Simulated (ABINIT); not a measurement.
**Run report: ZnAu, optical-spectrum calculation (part 2 of 2)**

ZnAu (Pm-3m, 2 atoms in the cell); Kohn-Sham DFT of a periodic cell, PBE, PseudoDojo NC SR PBE v0.4.1 standard, no spin polarisation (ABINIT 10.8.3); cutoff 1142.88 eV, 12×12×12 k-mesh, Gaussian smearing of 0.1 eV. The structure derives from an entry of the Crystallography Open Database.

Geometry of the input (Å; fractional positions):
```
3.1870  0.0000  0.0000
0.0000  3.1870  0.0000
0.0000  0.0000  3.1870
Au 0.0000  0.0000  0.0000
Zn 0.5000  0.5000  0.5000
```

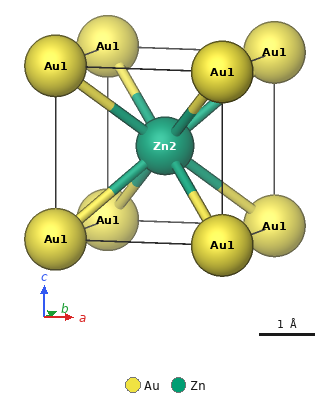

The structure as given in the input (ball-and-stick view of the cell of the calculation, seen slightly off an axis; atoms are numbered from 1 in the order of the input).

Output, continued
```
--- !ResultsGS
iteration_state: {dtset: 1, }
comment   : Summary of ground state results
lattice_vectors:
- [  6.0225861,   0.0000000,   0.0000000, ]
- [  0.0000000,   6.0225861,   0.0000000, ]
- [  0.0000000,   0.0000000,   6.0225861, ]
lattice_lengths: [   6.02259,    6.02259,    6.02259, ]
lattice_angles: [ 90.000,  90.000,  90.000, ] # degrees, (23, 13, 12)
lattice_volume:   2.1844849E+02
convergence: {deltae:  7.788E-12, res2:  2.549E-14, residm:  7.482E-05, diffor: null, }
etotal    :  -3.57257516E+02
entropy   :   0.00000000E+00
fermie    :   3.94933315E-01
cartesian_stress_tensor: # hartree/bohr^3
- [  5.35557042E-06,   0.00000000E+00,   0.00000000E+00, ]
- [  0.00000000E+00,   5.35557042E-06,   0.00000000E+00, ]
- [  0.00000000E+00,   0.00000000E+00,   5.35557042E-06, ]
pressure_GPa:  -1.5757E-01
xred      :
- [  0.0000E+00,   0.0000E+00,   0.0000E+00, Au]
- [  5.0000E-01,   5.0000E-01,   5.0000E-01, Zn]
cartesian_forces: # hartree/bohr
- [ -0.00000000E+00,  -0.00000000E+00,  -0.00000000E+00, ]
- [ -0.00000000E+00,  -0.00000000E+00,  -0.00000000E+00, ]
force_length_stats: {min:   0.00000000E+00, max:   0.00000000E+00, mean:   0.00000000E+00, }
...

 Integrated electronic density in atomic spheres:
 ------------------------------------------------
 Atom  Sphere_radius  Integrated_density
    1        2.00000         15.56125683
    2        2.00000         18.07285669
================================================================================

 ----iterations are completed or convergence reached----

 Mean square residual over all n,k,spin=   85.500E-09; max=  74.823E-06
 reduced coordinates (array xred) for    2 atoms
       0.000000000000      0.000000000000      0.000000000000
       0.500000000000      0.500000000000      0.500000000000
 rms dE/dt=  0.0000E+00; max dE/dt=  0.0000E+00; dE/dt below (all hartree)
    1       0.000000000000      0.000000000000      0.000000000000
    2       0.000000000000      0.000000000000      0.000000000000

 cartesian coordinates (angstrom) at end:
    1      0.00000000000000     0.00000000000000     0.00000000000000
    2      1.59350765892250     1.59350765892250     1.59350765892250

 cartesian forces (hartree/bohr) at end:
    1     -0.00000000000000    -0.00000000000000    -0.00000000000000
    2     -0.00000000000000    -0.00000000000000    -0.00000000000000
 frms,max,avg= 0.0000000E+00 0.0000000E+00   0.000E+00  0.000E+00  0.000E+00 h/b

 cartesian forces (eV/Angstrom) at end:
    1     -0.00000000000000    -0.00000000000000    -0.00000000000000
    2     -0.00000000000000    -0.00000000000000    -0.00000000000000
 frms,max,avg= 0.0000000E+00 0.0000000E+00   0.000E+00  0.000E+00  0.000E+00 e/A
 length scales=  1.000000000000  1.000000000000  1.000000000000 bohr
              =  0.529177210544  0.529177210544  0.529177210544 angstroms
 Fermi (or HOMO) energy (hartree) =   0.39493   Average Vxc (hartree)=  -0.47281
 Eigenvalues (hartree) for nkpt=  56  k points:
 kpt#   1, nband= 24, wtk=  0.00463, kpt=  0.0417  0.0417  0.0417 (reduced coord)
  -4.24942   -3.50718   -2.56446   -2.56446   -2.56446   -1.71848   -1.71848   -1.71848
   0.02127    0.10472    0.10472    0.12604    0.12604    0.12672    0.20194    0.20194
   0.25801    0.25983    0.25983    0.56479    0.57334    0.57334    0.72558    0.83561
      occupation numbers for kpt#   1
   2.00000    2.00000    2.00000    2.00000    2.00000    2.00000    2.00000    2.00000
   2.00000    2.00000    2.00000    2.00000    2.00000    2.00000    2.00000    2.00000
   2.00000    2.00000    2.00000    0.00000    0.00000    0.00000    0.00000    0.00000
 prteigrs : prtvol=0 or 1, do not print more k-points.

--- !EnergyTerms
iteration_state     : {dtset: 1, }
comment             : Components of total free energy in Hartree
kinetic             :  1.34838161689083E+02
hartree             :  9.63706308404205E+01
xc                  : -4.85258901684969E+01
Ewald energy        : -2.29855967903958E+02
psp_core            :  1.05183376573693E+01
local_psp           : -2.74956232172657E+02
non_local_psp       : -4.56464326262066E+01
internal            : -3.57257392684445E+02
'-kT*entropy'       : -1.22912292745791E-04
total_energy        : -3.57257515596737E+02
total_energy_eV     : -9.72147224618240E+03
band_energy         : -3.70524205687550E+01
...

 Cartesian components of stress tensor (hartree/bohr^3)
  sigma(1 1)=  5.35557042E-06  sigma(3 2)=  0.00000000E+00
  sigma(2 2)=  5.35557042E-06  sigma(3 1)=  0.00000000E+00
  sigma(3 3)=  5.35557042E-06  sigma(2 1)=  0.00000000E+00

-Cartesian components of stress tensor (GPa)         [Pressure= -1.5757E-01 GPa]
- sigma(1 1)=  1.57566322E-01  sigma(3 2)=  0.00000000E+00
- sigma(2 2)=  1.57566322E-01  sigma(3 1)=  0.00000000E+00
- sigma(3 3)=  1.57566322E-01  sigma(2 1)=  0.00000000E+00

================================================================================
== DATASET  2 ==================================================================

--- !DatasetInfo
iteration_state: {dtset: 2, }
dimensions: {natom: 2, nkpt: 56, mband: 30, nsppol: 1, nspinor: 1, nspden: 1, mpw: 2870, }
cutoff_energies: {ecut:  42.0, pawecutdg:  -1.0, }
electrons: {nelect:   3.90000000E+01, charge:   0.00000000E+00, occopt:   7.00000000E+00, tsmear:   3.67493222E-03, }
meta: {optdriver: 0, ionmov: 0, optcell: 0, iscf: -3, paral_kgb: 0, }
...

 mkfilename : getden/=0, take file _DEN from output of DATASET   1.

 Exchange-correlation functional for the present dataset will be:
  GGA: Perdew-Burke-Ernzerhof functional - ixc=11
  J.P.Perdew, K.Burke, M.Ernzerhof, PRL 77, 3865 (1996)

 Real(R)+Recip(G) space primitive vectors, cartesian coordinates (Bohr,Bohr^-1):
 R(1)=  6.0225861  0.0000000  0.0000000  G(1)=  0.1660416  0.0000000  0.0000000
 R(2)=  0.0000000  6.0225861  0.0000000  G(2)=  0.0000000  0.1660416  0.0000000
 R(3)=  0.0000000  0.0000000  6.0225861  G(3)=  0.0000000  0.0000000  0.1660416
 Unit cell volume ucvol=  2.1844849E+02 bohr^3
 Angles (23,13,12)=  9.00000000E+01  9.00000000E+01  9.00000000E+01 degrees

 getcut: wavevector=  0.0000  0.0000  0.0000  ngfft=  36  36  36
         ecut(hartree)=     42.000   => boxcut(ratio)=   2.04894
--------------------------------------------------------------------------------

================================================================================

--- !BeginCycle
iteration_state: {dtset: 2, }
solver: {iscf: -3, nstep: 120, nline: 4, wfoptalg: 0, }
tolerances: {tolwfr: 1.00E-12, }
...

     iter   Etot(hartree)      deltaE(h)  residm     vres2
 Non-SCF case, kpt    1 (  0.04167  0.04167  0.04167), residuals and eigenvalues=
  2.01E-13  5.03E-13  3.33E-13  2.66E-13  3.33E-13  2.97E-13  4.64E-13  2.40E-13
  5.93E-14  2.55E-13  1.65E-13  5.53E-13  5.44E-13  4.13E-13  2.12E-13  1.83E-13
  5.95E-13  1.54E-13  5.28E-13  9.21E-13  2.15E-13  1.86E-13  1.87E-13  4.95E-13
  1.67E-13  7.87E-13  1.97E-13  3.21E-12  2.44E-05  3.20E-10
 -4.2494E+00 -3.5072E+00 -2.5645E+00 -2.5645E+00 -2.5645E+00 -1.7185E+00
 -1.7185E+00 -1.7185E+00  2.1267E-02  1.0472E-01  1.0472E-01  1.2604E-01
  1.2604E-01  1.2672E-01  2.0194E-01  2.0194E-01  2.5801E-01  2.5983E-01
  2.5983E-01  5.6479E-01  5.7334E-01  5.7334E-01  7.2558E-01  8.3561E-01
  8.3561E-01  1.0531E+00  1.0531E+00  1.0605E+00  1.1520E+00  1.1785E+00
 prteigrs : prtvol=0 or 1, do not print more k-points.

--- !ResultsGS
iteration_state: {dtset: 2, }
comment   : Summary of ground state results
lattice_vectors:
- [  6.0225861,   0.0000000,   0.0000000, ]
- [  0.0000000,   6.0225861,   0.0000000, ]
- [  0.0000000,   0.0000000,   6.0225861, ]
lattice_lengths: [   6.02259,    6.02259,    6.02259, ]
lattice_angles: [ 90.000,  90.000,  90.000, ] # degrees, (23, 13, 12)
lattice_volume:   2.1844849E+02
convergence: {deltae:  0.000E+00, res2:  0.000E+00, residm:  9.999E-13, diffor:  0.000E+00, }
etotal    :  -3.57257516E+02
entropy   :   0.00000000E+00
fermie    :   3.94933314E-01
cartesian_stress_tensor: null
pressure_GPa: null
xred      :
- [  0.0000E+00,   0.0000E+00,   0.0000E+00, Au]
- [  5.0000E-01,   5.0000E-01,   5.0000E-01, Zn]
cartesian_forces: null
force_length_stats: {min: null, max: null, mean: null, }
...

 Integrated electronic density in atomic spheres:
 ------------------------------------------------
 Atom  Sphere_radius  Integrated_density
    1        2.00000         15.56125681
    2        2.00000         18.07285671
================================================================================

 ----iterations are completed or convergence reached----

 Mean square residual over all n,k,spin=   41.323E-14; max=  99.993E-14
 reduced coordinates (array xred) for    2 atoms
       0.000000000000      0.000000000000      0.000000000000
       0.500000000000      0.500000000000      0.500000000000

 cartesian coordinates (angstrom) at end:
    1      0.00000000000000     0.00000000000000     0.00000000000000
    2      1.59350765892250     1.59350765892250     1.59350765892250
 length scales=  1.000000000000  1.000000000000  1.000000000000 bohr
              =  0.529177210544  0.529177210544  0.529177210544 angstroms
 Eigenvalues (hartree) for nkpt=  56  k points:
 kpt#   1, nband= 30, wtk=  0.00463, kpt=  0.0417  0.0417  0.0417 (reduced coord)
  -4.24942   -3.50718   -2.56446   -2.56446   -2.56446   -1.71848   -1.71848   -1.71848
   0.02127    0.10472    0.10472    0.12604    0.12604    0.12672    0.20194    0.20194
   0.25801    0.25983    0.25983    0.56479    0.57334    0.57334    0.72558    0.83561
   0.83561    1.05305    1.05305    1.06048    1.15197    1.17847
      occupation numbers for kpt#   1
   2.00000    2.00000    2.00000    2.00000    2.00000    2.00000    2.00000    2.00000
   2.00000    2.00000    2.00000    2.00000    2.00000    2.00000    2.00000    2.00000
   2.00000    2.00000    2.00000    0.00000    0.00000    0.00000    0.00000    0.00000
   0.00000    0.00000    0.00000    0.00000    0.00000    0.00000
 prteigrs : prtvol=0 or 1, do not print more k-points.

--- !EnergyTerms
iteration_state     : {dtset: 2, }
comment             : Components of total free energy in Hartree
kinetic             :  1.34838161687926E+02
hartree             :  9.63706308404205E+01
xc                  : -4.85258901684969E+01
Ewald energy        : -2.29855967903958E+02
psp_core            :  1.05183376573693E+01
local_psp           : -2.74956232172657E+02
non_local_psp       : -4.56464326625197E+01
internal            : -3.57257392721915E+02
'-kT*entropy'       : -1.22912290155392E-04
total_energy        : -3.57257515634205E+02
...

--- !EnergyTermsDC
iteration_state     : {dtset: 2, }
comment             : '"Double-counting" decomposition of free energy'
band_energy         : -3.70524206097226E+01
Ewald energy        : -2.29855967903958E+02
psp_core            :  1.05183376573693E+01
xc_dc               : -1.00867341828134E+02
internal            : -3.57257392684445E+02
'-kT*entropy'       : -1.22912290155392E-04
total_energy_dc     : -3.57257515596735E+02
...

================================================================================
== DATASET  3 ==================================================================

--- !DatasetInfo
iteration_state: {dtset: 3, }
dimensions: {natom: 2, nkpt: 56, mband: 26, nsppol: 1, nspinor: 1, nspden: 1, mpw: 2870, }
cutoff_energies: {ecut:  42.0, pawecutdg:  -1.0, }
electrons: {nelect:   3.90000000E+01, charge:   0.00000000E+00, occopt:   7.00000000E+00, tsmear:   3.67493222E-03, }
meta: {optdriver: 8, wfk_task: 7, }
...

 mkfilename : getwfk/=0, take file _WFK from output of DATASET   2.

 Exchange-correlation functional for the present dataset will be:
  GGA: Perdew-Burke-Ernzerhof functional - ixc=11
  J.P.Perdew, K.Burke, M.Ernzerhof, PRL 77, 3865 (1996)

--------------------------------------------------------------------------------

 Computation of velocity matrix elements (DDK)

 Parameters extracted from the Abinit header:
    ecut:     42.0
    nkpt:    1728
    mband:   30
    nsppol:  1
    nspinor: 1
    useylm:  0
    inclvkb: 2
    bmin: 1, bmax: 30
    Computing diagonal and off-diagonal matrix elements
    Between band index bmin: 1, bmax: 30

== END DATASET(S) ==============================================================
================================================================================

 -outvars: echo values of variables after computation  --------
            acell      1.0000000000E+00  1.0000000000E+00  1.0000000000E+00 Bohr
           etotal1    -3.5725751560E+02
           etotal2    -3.5725751560E+02
           etotal3     0.0000000000E+00
            fcart1    -0.0000000000E+00 -0.0000000000E+00 -0.0000000000E+00
                      -0.0000000000E+00 -0.0000000000E+00 -0.0000000000E+00
            fcart3     0.0000000000E+00  0.0000000000E+00  0.0000000000E+00
                       0.0000000000E+00  0.0000000000E+00  0.0000000000E+00
            rprim      6.0225861098E+00  0.0000000000E+00  0.0000000000E+00
                       0.0000000000E+00  6.0225861098E+00  0.0000000000E+00
                       0.0000000000E+00  0.0000000000E+00  6.0225861098E+00
           strten1     5.3555704222E-06  5.3555704222E-06  5.3555704222E-06
                       0.0000000000E+00  0.0000000000E+00  0.0000000000E+00
           strten3     0.0000000000E+00  0.0000000000E+00  0.0000000000E+00
                       0.0000000000E+00  0.0000000000E+00  0.0000000000E+00
           xangst      0.0000000000E+00  0.0000000000E+00  0.0000000000E+00
                       1.5935076589E+00  1.5935076589E+00  1.5935076589E+00
             xred      0.0000000000E+00  0.0000000000E+00  0.0000000000E+00
                       5.0000000000E-01  5.0000000000E-01  5.0000000000E-01
 Calculation completed.
```

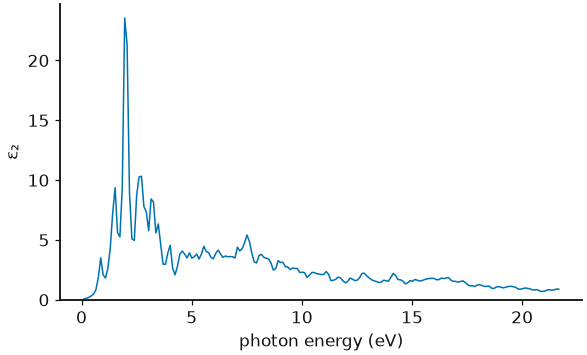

Imaginary part of the dielectric function (first component that the program prints). The highest peak, 23.5, lies at 1.96 eV.

Cost: a run of the ABINIT calculation behind this (2 atoms in its input) took 4.3 min of wall time on 4 MPI ranks of Intel Xeon at 2.5 GHz (Skylake/Cascade Lake). The host was shared with other jobs, which can slow a run.
